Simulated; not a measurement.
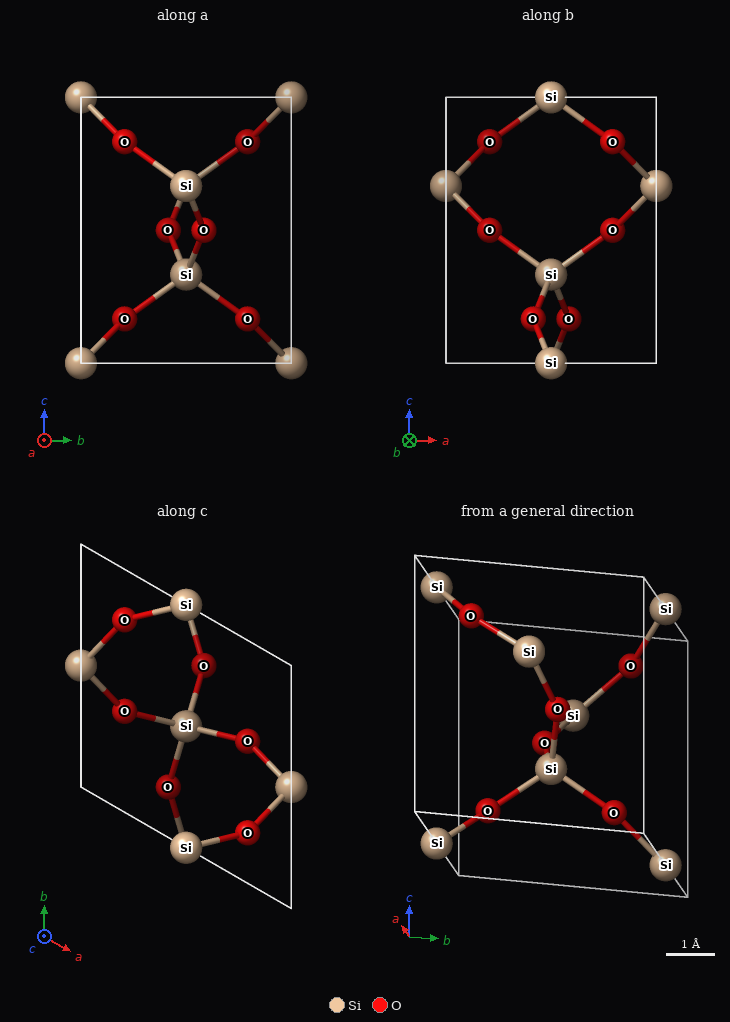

Ball-and-stick drawing of the structure, looking along the a axis, along the b axis, along the c axis and from a general direction. One conventional unit cell is outlined, and atoms on its boundary appear in each equivalent place.

The cell is given by a = 5.08 Å, b = 5.08 Å, c = 5.56 Å, α = 90.00°, β = 90.00°, γ = 120.00°.

> Formula?

SiO$_{2}$. The cell holds 3 Si, 6 O, counting shared atoms by their share.

> Name the space group.

P6_222 (No. 180), with Si on 3c and O on 6j.

> What is Si bonded to?

Four O in a tetrahedral arrangement at about 1.6 Å.

> Give the coordination environment of O.

Two Si in a bent arrangement at about 1.6 Å.

The model was built from a measured structure from the Crystallography Open Database. What is shown is the relaxed result from DFT PBEsol, scalar-relativistic, plane waves, PAW.

A run of the PBEsol cell relaxation behind this (9 atoms in its input) took 20 s of wall time on 2 threads of Arm Neoverse V1, with a peak memory of 0.38 GiB. The host was shared with other jobs. The program was a development build.
